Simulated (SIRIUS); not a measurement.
Consider TePt.

```cif
data_structure
_symmetry_space_group_name_H-M 'P 1'
_symmetry_Int_Tables_number 1
_cell_length_a 4.2629
_cell_length_b 4.2629
_cell_length_c 5.6618
_cell_angle_alpha 90.000
_cell_angle_beta 90.000
_cell_angle_gamma 120.000
_cell_volume 89.10
loop_
_atom_site_label
_atom_site_type_symbol
_atom_site_fract_x
_atom_site_fract_y
_atom_site_fract_z
_atom_site_occupancy
Pt1 Pt 0.00665 0.99496 0.00616 1
Pt2 Pt 0.99465 0.99613 0.49847 1
Te1 Te 0.66791 0.33465 0.24536 1
Te2 Te 0.32763 0.66461 0.75649 1
```

Space group P1; a cell that goes back to a database of computed crystals (as listed there, or changed since), not necessarily the ambient phase; not relaxed (largest force 0.3 eV/Å).

These are results of Kohn-Sham DFT of a periodic cell, PBEsol, all-electron FP-LAPW in SIRIUS 7.12.0, not measurements.

Q: What will maps of the electron density show?

A: Te–Pt (2.79 Å): the density is about 0.4 e/Å³ at the midpoint.
Te–Pt (2.84 Å): ρ at the midpoint is about 0.36 e/Å³.
Te–Pt (2.86 Å): the density is about 0.36 e/Å³ at the midpoint.

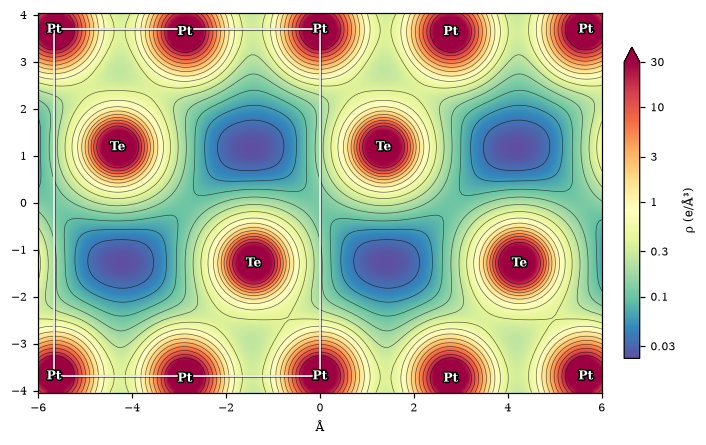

Computed electron density on the (110) plane of the conventional cell. 

The calculation treats all electrons.

The PBEsol single point behind this (4 atoms in its input) took 24 min of wall time on one thread of Arm Neoverse V1. The host was shared with other jobs, which can slow a run.
